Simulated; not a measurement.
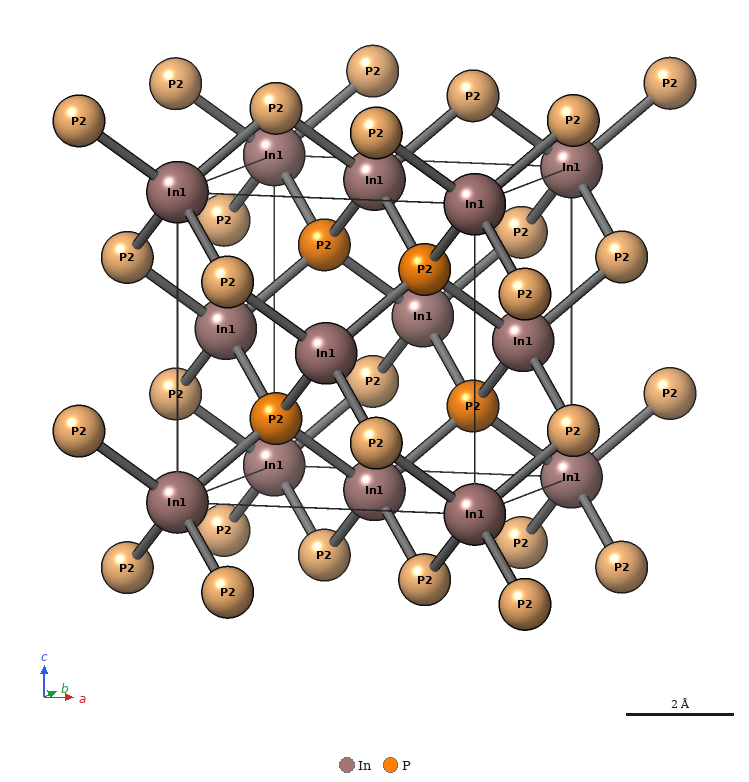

Fig. 1: The input geometry of run A (ball-and-stick view of the cell 4 times as large as that of the calculation, set on its symmetry axes, seen slightly off an axis; neighbours outside the cell are drawn fainter; atoms are numbered from 1 in the order of the input). Near neighbours in the crystal (not all of them lie inside the picture): In has 4 P at 2.54 Å; P has 4 In at 2.54 Å.

# What a change does: geometry relaxation on InP

System: InP (F-43m, 2 atoms in the cell).
Method of run A: DFT, PBE, plane waves, PAW, no spin polarisation.

The structure derives from an entry of the Crystallography Open Database. Text and figures count atoms from 1; the logs count them from 0 in places.

### Input, run A
```yaml
crystal:
  lattice:
    - [0.0, 2.9350676883, 2.9350676883]
    - [2.9350676883, 0.0, 2.9350676883]
    - [2.9350676883, 2.9350676883, 0.0]
  atoms:
    - { symbol: In, position: [0.0, 0.0, 0.0] }
    - { symbol: P, position: [0.75, 0.75, 0.75] }
basis:
  ecutwfc: 420
kpoints:
  mp_grid: { grid: [10, 10, 10] }
hamiltonian:
  xc: pbe
scf:
  occupations: { method: fermi_dirac, width: 0.005 }
output:
  forces: true
  eigenvalues: true
  stress: true
relax:
  adjacent_minimum: "off"
  f_tol: 0.001
  max_steps: 60
  cell: { stress_tol: 0.02, p_target: 8.0 }
```

Command:
```bash
dft run input.yaml --threads 1 --pin off --max-ram 3072MiB --backend cpu --events-out ev --progress --plain --runs-dir out
```

Hardware: 1 thread of Arm Neoverse V2, 24 GiB of memory available, shared host.

### Output, shortened to warnings, some set-up lines, iterations and results (run A)
```
Basis set: ecut = 420 eV, 965 PW (Γ), exchange–correlation on 60×60×60 points (8 copies of the dense FFT grid, shifted against one another)
Symmetry: 24 space group operations
k-points: 47 of 1000 (time reversal used)
Initial density: superposition of atomic densities (neutral atoms: chi_scale 0, normalization atom), corrected by the library's trained network
[...]
SCF iter   1: F=—  HF=-6353.989670 eV  |F-HF|=—  |Δ(HF+E_count)|=         —  Δρ=1.99e-3  dr2=4.30e-3  ethr=1.77e-3  ⟨swp⟩=6.7  Hψ=4240  notcnv=0
SCF iter   2: F=—  HF=-6353.987509 eV  |F-HF|=—  |Δ(HF+E_count)|=   2.16e-3  Δρ=1.21e-3  dr2=7.33e-4  ethr=2.39e-5  ⟨swp⟩=3.0  Hψ=1773  notcnv=0
SCF iter   3: F=—  HF=-6353.987307 eV  |F-HF|=—  |Δ(HF+E_count)|=   2.02e-4  Δρ=3.62e-4  dr2=6.64e-5  ethr=4.07e-6  ⟨swp⟩=2.2  Hψ=1237  notcnv=0
SCF iter   4: F=—  HF=-6353.987355 eV  |F-HF|=—  |Δ(HF+E_count)|=   4.74e-5  Δρ=1.12e-4  dr2=5.02e-6  ethr=3.69e-7  ⟨swp⟩=2.1  Hψ=1226  notcnv=0
SCF iter   5: F=—  HF=-6353.987357 eV  |F-HF|=—  |Δ(HF+E_count)|=   2.77e-6  Δρ=6.96e-5  dr2=2.18e-6  ethr=2.79e-8  ⟨swp⟩=2.0  Hψ=1115  notcnv=0
[... 25 lines ...]
SCF iter   4: F=—  HF=-6353.889087 eV  |F-HF|=—  |Δ(HF+E_count)|=   3.48e-9  Δρ=1.69e-6  dr2=1.58e-9  ethr=6.52e-11  ⟨swp⟩=2.0  Hψ=1034  notcnv=0
SCF iter   5: F=—  HF=-6353.889087 eV  |F-HF|=—  |Δ(HF+E_count)|=  3.30e-10  Δρ=4.53e-7  dr2=4.20e-11  ethr=8.80e-12  ⟨swp⟩=3.1  Hψ=1200  notcnv=0
SCF iter   6: F=-6353.889087 eV  HF=-6353.889087 eV  |F-HF|=4.55e-12  |Δ(HF+E_count)|=  4.00e-11  Δρ=6.88e-8  dr2=1.21e-12  ethr=1.00e-12  ⟨swp⟩=5.6  Hψ=3244  notcnv=0
SCF 5 converged in 6 iterations: F = -6353.889087 eV  dr2 = 1.21e-12
relax step   5: F+E_penalty+E_count = -6353.88908652 eV  Δ(F+E_penalty+E_count) = +7.119e-4 eV  max|allowed force component| = 1.388e-17 eV/Å  Δτ_max = 0.0000 Å  P = +7.988 …
basis re-selected at this cell: Δ(F+E_penalty+E_count) = +7.119e-4 eV, ΔP = -0.003 GPa vs the last step (what re-selecting the basis moved, of the pressure what is left beyond the Pulay correction that the steps carried, after the strain that the cell walked since its last selection, with what the …
SCF converged after 6 iterations
Free energy (F): -6353.889087 eV
Harris-Foulkes:  -6353.889087 eV  (|F-HF|=4.55e-12)
Internal energy: -6353.889087 eV  (E = F + TS)
E sigma→0 (E₀):  -6353.889087 eV
Fermi energy:    8.229247 eV
--- Per-component energies (eV) ---
  E_band       = -41.638473
  E_kinetic    = 315.654377
  E_local      = -1364.720175  (includes V_loc(G=0)·N_el)
  E_nonlocal   = 401.751509
  E_hartree    = 539.585031
  E_xc         = -277.537810
  E_vxc        = -161.124696  (∫ρ·V_xc dr)
  E_paw        = -4725.267803  (= ΣΔE_a)
  E_vpaw       = -312.369559  (= ΣTr[D̂ρ^β])
  E_aug_tail   = 0.000030  (compensation charges beyond the density's cutoff)
  E_ewald      = -1243.354246
  E_smearing   = -0.000000  (= −TS)
  E_closure    = 0.000000  (closes the sum)
  Σ components = -6353.889087   (vs F -6353.889087, Δ=0.00e0)
--- Forces (eV/Å), atoms counted from 1 ---
  atom   1  In    -0.00000000     0.00000000     0.00000000
  atom   2  P     -0.00000000     0.00000000    -0.00000000
  max |Σ_I F_I| component: 6.48e-17 eV/Å
--- Stress (GPa, compression-positive) ---
        7.988346      -0.000000      -0.000000
       -0.000000       7.988346       0.000000
       -0.000000       0.000000       7.988346
  P = ⅓ Tr σ = 7.9883 GPa (79.883 kbar)
--- Relaxed structure (4 steps of the walk, 4 accepted, 1 SCFs on fresh bases) ---
  F+E_penalty+E_count = -6353.88908652 eV   max|allowed force component| = 1.388e-17 eV/Å   (the final SCF, on the basis selected at the relaxed cell)
  cell:  # Å, volume = 47.6328 Å³
    - [-5.8596778378299264e-34, 2.8771250398752874, 2.8771250398752874]
    - [2.8771250398752874, 1.648352852641723e-32, 2.8771250398752874]
    - [2.8771250398752874, 2.8771250398752874, 1.1668401955330903e-32]
  atoms:
    - { symbol: In, position: [1.8837807059959547e-33, -2.1134433755223118e-33, -1.9986120407591336e-33] }
    - { symbol: P, position: [0.75, 0.75, 0.75] }
```

For run B the input was changed thus:
```diff
-  occupations: { method: fermi_dirac, width: 0.005 }
+  occupations: { method: fixed }
```

Predict how the results change.

The energy doesn't change within 0.01 meV per atom. The number of SCF iterations is the same.

### Output, shortened to warnings, some set-up lines, iterations and results (run B)
```
Basis set: ecut = 420 eV, 965 PW (Γ), exchange–correlation on 60×60×60 points (8 copies of the dense FFT grid, shifted against one another)
Symmetry: 24 space group operations
k-points: 47 of 1000 (time reversal used)
Initial density: superposition of atomic densities (neutral atoms: chi_scale 0, normalization atom), corrected by the library's trained network
[...]
SCF iter   1: F=—  HF=-6353.989648 eV  |F-HF|=—  |Δ(HF+E_count)|=         —  Δρ=2.01e-3  dr2=4.34e-3  ethr=1.77e-3  ⟨swp⟩=5.1  Hψ=3236  notcnv=0  defer=85
SCF iter   2: F=—  HF=-6353.987528 eV  |F-HF|=—  |Δ(HF+E_count)|=   2.12e-3  Δρ=1.24e-3  dr2=7.74e-4  ethr=2.41e-5  ⟨swp⟩=3.0  Hψ=1598  notcnv=0  defer=88
SCF iter   3: F=—  HF=-6353.987310 eV  |F-HF|=—  |Δ(HF+E_count)|=   2.18e-4  Δρ=3.74e-4  dr2=7.03e-5  ethr=4.30e-6  ⟨swp⟩=2.0  Hψ=1131  notcnv=0  defer=88
SCF iter   4: F=—  HF=-6353.987355 eV  |F-HF|=—  |Δ(HF+E_count)|=   4.56e-5  Δρ=1.22e-4  dr2=5.84e-6  ethr=3.91e-7  ⟨swp⟩=2.0  Hψ=1124  notcnv=0  defer=83
SCF iter   5: F=—  HF=-6353.987357 eV  |F-HF|=—  |Δ(HF+E_count)|=   1.93e-6  Δρ=6.86e-5  dr2=2.22e-6  ethr=3.24e-8  ⟨swp⟩=2.0  Hψ=1037  notcnv=0  defer=86
[... 25 lines ...]
SCF iter   4: F=—  HF=-6353.889086 eV  |F-HF|=—  |Δ(HF+E_count)|=   3.65e-9  Δρ=1.58e-6  dr2=1.26e-9  ethr=4.72e-11  ⟨swp⟩=2.0  Hψ=1039  notcnv=0  defer=85
SCF iter   5: F=—  HF=-6353.889086 eV  |F-HF|=—  |Δ(HF+E_count)|=  3.07e-10  Δρ=4.27e-7  dr2=4.07e-11  ethr=6.98e-12  ⟨swp⟩=3.0  Hψ=1189  notcnv=0  defer=85
SCF iter   6: F=-6353.889086 eV  HF=-6353.889086 eV  |F-HF|=3.64e-12  |Δ(HF+E_count)|=  3.64e-11  Δρ=7.40e-8  dr2=1.20e-12  ethr=1.00e-12  ⟨swp⟩=10.4  Hψ=4521  notcnv=0
SCF 5 converged in 6 iterations: F = -6353.889086 eV  dr2 = 1.20e-12
relax step   5: F+E_penalty+E_count = -6353.88908636 eV  Δ(F+E_penalty+E_count) = +7.119e-4 eV  max|allowed force component| = 6.014e-17 eV/Å  Δτ_max = 0.0000 Å  P = +7.988 …
basis re-selected at this cell: Δ(F+E_penalty+E_count) = +7.119e-4 eV, ΔP = -0.002 GPa vs the last step (what re-selecting the basis moved, of the pressure what is left beyond the Pulay correction that the steps carried, after the strain that the cell walked since its last selection, with what the …
SCF converged after 6 iterations
Free energy (F): -6353.889086 eV
Harris-Foulkes:  -6353.889086 eV  (|F-HF|=3.64e-12)
Internal energy: -6353.889086 eV  (E = F + TS)
E sigma→0 (E₀):  -6353.889086 eV
Fermi energy:    7.719256 eV
--- Per-component energies (eV) ---
  E_band       = -41.638463
  E_kinetic    = 315.654378
  E_local      = -1364.720138  (includes V_loc(G=0)·N_el)
  E_nonlocal   = 401.751511
  E_hartree    = 539.585021
  E_xc         = -277.537811
  E_vxc        = -161.124697  (∫ρ·V_xc dr)
  E_paw        = -4725.267803  (= ΣΔE_a)
  E_vpaw       = -312.369561  (= ΣTr[D̂ρ^β])
  E_aug_tail   = 0.000030  (compensation charges beyond the density's cutoff)
  E_ewald      = -1243.354273
  E_smearing   = -0.000000  (= −TS)
  E_closure    = 0.000000  (closes the sum)
  Σ components = -6353.889086   (vs F -6353.889086, Δ=0.00e0)
--- Forces (eV/Å), atoms counted from 1 ---
  atom   1  In    -0.00000000    -0.00000000     0.00000000
  atom   2  P      0.00000000     0.00000000    -0.00000000
  max |Σ_I F_I| component: 6.48e-17 eV/Å
--- Stress (GPa, compression-positive) ---
        7.988353      -0.000000      -0.000000
       -0.000000       7.988353       0.000000
       -0.000000       0.000000       7.988353
  P = ⅓ Tr σ = 7.9884 GPa (79.884 kbar)
--- Relaxed structure (4 steps of the walk, 4 accepted, 1 SCFs on fresh bases) ---
  F+E_penalty+E_count = -6353.88908636 eV   max|allowed force component| = 6.014e-17 eV/Å   (the final SCF, on the basis selected at the relaxed cell)
  cell:  # Å, volume = 47.6328 Å³
    - [-7.643058049343383e-34, 2.8771249757008817, 2.8771249757008817]
    - [2.8771249757008817, 9.783114303159532e-33, 2.8771249757008817]
    - [2.8771249757008817, 2.8771249757008817, 1.0649327548751783e-32]
  atoms:
    - { symbol: In, position: [1.6414729192486524e-33, -2.2081108747169567e-33, -1.9039445415644893e-33] }
    - { symbol: P, position: [0.75, 0.75, 0.75] }
```

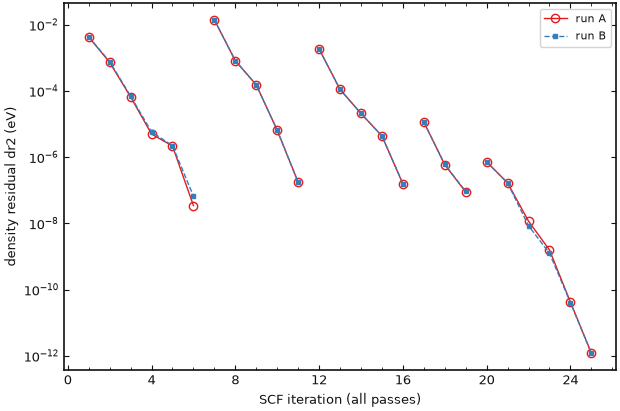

Fig. 2: Convergence of the two runs: density residual dr2 against the SCF iteration. A break in a curve parts two SCF passes. Run A takes 25 iterations in all, and run B takes 25.

### The two runs side by side

```csv
quantity,run A,run B
outcome,converged,converged
free energy per atom (eV),−3176.9445,−3176.9445
gap on the mesh (eV),1.01,1.01
pressure (GPa),7.99,7.99
largest force (eV/Å),0.000,0.000
SCF iterations,25,25
irreducible k-points,47,47
wall time (shared host),15 s,15 s
```

For both runs: The cell was relaxed to the target pressure of the input; what is minimised is then the enthalpy E + pV.
